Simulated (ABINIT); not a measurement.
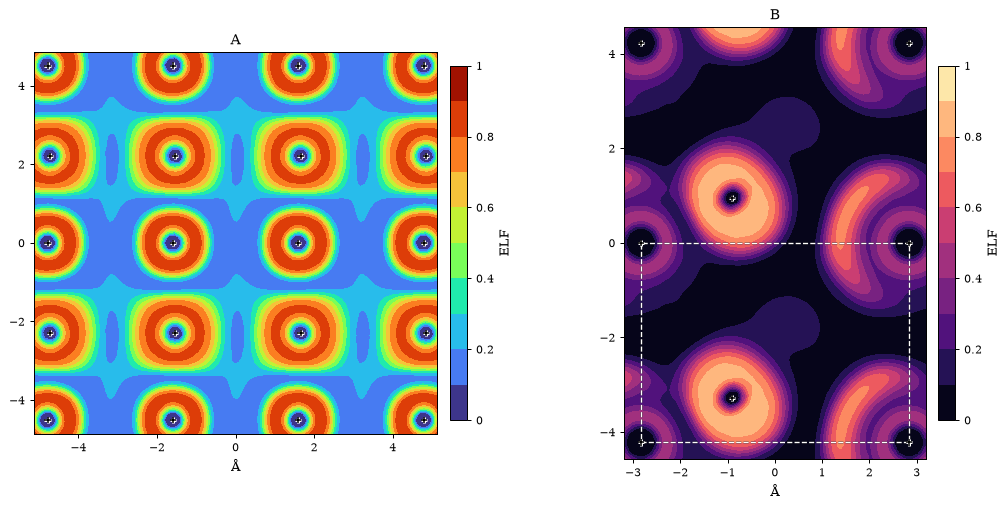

The ELF of 2 systems, each on a plane through atoms (crosses mark nuclei in the plane).

The calculation used ABINIT, Kohn-Sham DFT of a periodic cell, PBEsol, PseudoDojo NC SR PBEsol v0.4.1 standard.

System 1: SnO, the (100) plane of the conventional cell. Space group Pmn2₁; a cell that goes back to a database of computed crystals (as listed there, or changed since), not necessarily the ambient phase; not relaxed (largest force 0.3 eV/Å); computed pressure about −3 GPa in this cell.

```
Sn O
1.0
     3.35500    0.00000    0.00000
     0.00000    5.67410    0.00000
     0.00000    0.00000    4.22197
Sn O
2 2
Cartesian
  1.6775 4.3582 0.0555
  0.0000 1.3159 2.1665
  1.6775 0.6171 1.0000
  0.0000 5.0570 3.1110
```

System 2: HfN, the (11̄0) plane of the conventional cell. Space group P1; not relaxed (largest force 1.4 eV/Å).

```
Hf N
1.0
    -2.25600    0.00000   -2.25600
    -2.25600    2.25600    0.00000
     0.00000    2.25600   -2.25600
Hf N
1 1
Direct
  0.97645 0.02558 0.98645
  0.49669 0.48681 0.51365
```

Q: Which map belongs to which system?

A: Panel A is system 2, HfN: the plane holds Hf and N. Hf–Hf (3.19 Å): the ELF is about 0.20 at the midpoint: no shared electron pair shows on this line. Panel B is system 1, SnO: the plane holds Sn and O. Sn–O (2.15 Å): the ELF peaks at about 0.85 in the valence shell of O, 0.6 Å from its nucleus, and is about 0.20 at the midpoint (no localised pair shows between them).

Wall-clock times: PBEsol band structure (4 atoms), 2.6 min on 4 MPI ranks; PBEsol single point (2 atoms), 5.6 min on one thread. They ran on Arm Neoverse V2. Launch command of the longer: `abinit run.abi > log 2>&1`. Each time covers all that its run computed. The hosts were shared with other jobs, which can slow a run.
